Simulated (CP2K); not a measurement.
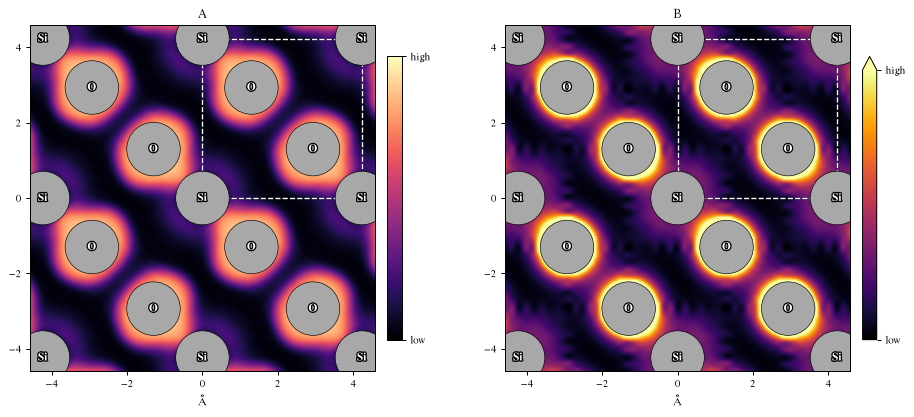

SiO$_{2}$: 2 fields on the (001) plane of the conventional cell, with unlabelled colour scales. Grey discs cover the atomic cores.

Space group P4₂/mnm; a cell that goes back to a database of computed crystals (as listed there, or changed since), not necessarily the ambient phase; computed pressure about −3 GPa in this cell.

All numbers below come from CP2K, Kohn-Sham DFT of a periodic cell, PBEsol, GTH-PBE with UZH-TZVP basis.

The panels show electron localisation function and valence pseudo-density in some order. Assign them.

Panel A: electron localisation function. Panel B: valence pseudo-density. From the grid: Si–O (1.84 Å): the density is about 0.75 e/Å³ at the midpoint; the ELF peaks at about 0.90 between the atoms.

Time and hardware: the PBEsol single point behind this (6 atoms in its input) took 25 s of wall time on 4 MPI ranks of Arm Neoverse V2. The host was shared with other jobs, which can slow a run.
